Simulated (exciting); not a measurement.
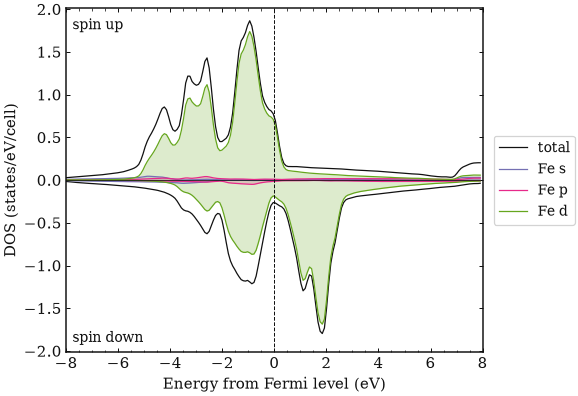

Density of states. Energies are counted from the Fermi level. The partial curves are projected inside the muffin-tin spheres; the rest of the total lies in parts that aren't drawn and between the spheres. Spin-down states are drawn negative.

Calculation on Fe, space group Fmmm (No. 69), close to I4/mmm, 1 atom in the primitive cell; a = 2.76 Å, b = 2.47 Å, c = 2.45 Å, α = 68.26°, β = 56.19°, γ = 55.55°.

Method: AM05, all-electron LAPW+lo, shipped species files, valence relativity iora*, collinear spin, ferromagnetic start, no spin-orbit coupling, 13×13×13 k mesh in the self-consistent step, Gaussian smearing of 0.14 eV (exciting).

Question: Metal or insulator, and how many states lie at the Fermi level?

Answer: It is a metal. The density of states is about 0.99 per eV and cell at the Fermi level (mean within 0.1 eV) and changes fast nearby: within 0.3 eV it runs from 0.57 to 1.4 per eV and cell.

Question: Is the cell magnetic? Give the net moment.

Answer: The two spin channels differ: the cell has a net moment of 2.2 μB, with spin up in the majority.

Question: What carries the states at the Fermi level?

Answer: By projected weight, the states within 0.3 eV of the Fermi level are Fe d almost alone (inside the spheres).

The density of states comes from the program's own step for it, whose mesh and broadening can differ from those of the self-consistent step. The run ends ferromagnetic, with 2.23 μB a cell.

Time and hardware: the exciting run behind this took 6.4 min (wall time) on one thread of AMD EPYC 7R13 (Zen 3). Command: `OMP_NUM_THREADS=1 exciting_smp`. The host was shared with other jobs.
